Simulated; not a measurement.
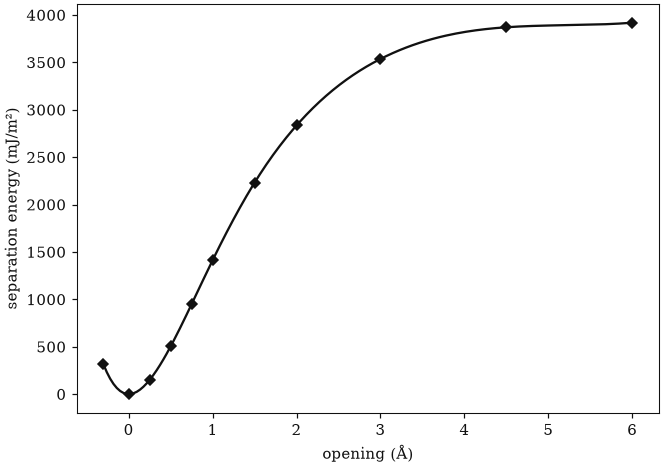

Calculation: rigid opening of a crystal across a plane by lengthening cell vector c along the normal, one cut a cell, unrelaxed, by plane-wave density functional theory with PAW datasets, free energies less that of the undisturbed cell; scalar-relativistic. Level: PBEsol, no spin polarisation.

wave cutoff 420 eV; k mesh 19×19×7; occupations Gaussian; smearing width 0.15 eV; k shift (0, 0, 0) (mesh steps); start relaxed; height of the cut 0 (fraction of cell vector c).

The given structure:
```xyz
6
Lattice="0.0000 -3.1565 0.0000 0.0000 0.0000 -3.1565 9.4694 0.0000 0.0000" Properties=species:S:1:pos:R:3 pbc="T T T"
Ti    2.3672    0.0000    0.0000
Ti    5.5237    0.0000    0.0000
Ti    8.6801    0.0000    0.0000
Al    0.7890   -1.5782   -1.5782
Al    3.9454   -1.5782   -1.5782
Al    7.1019   -1.5782   -1.5782
```

Separation energy against opening for TiAl, space group Pm-3m (No. 221).

The energy levels off at about 3920 mJ/m², the work of separating the two rigid halves, or 1960 mJ/m² for each new face on average. The energy rises on both sides of the starting structure, which is therefore the lowest of these points. The separation energy is 312.3 mJ/m² at opening −0.30 Å and 3917.8 mJ/m² at 6.00 Å; the lowest computed point is at opening 0.00 Å (0.0 mJ/m²). The greatest sampled traction is 18.6 GPa. The opening at greatest traction is 0.75 Å.

Time and hardware: 11 of the runs behind this (PBEsol single point; inputs of 6 atoms) took 15 to 52 s of wall time each (median 30 s), on 2 threads of Arm Neoverse V1. Launch command: `dft run input.yaml --threads 2 --pin off --max-ram 5120MiB --backend cpu --events-out ev --progress --plain --runs-dir out`. The hosts were shared with other jobs. The program was a development build.
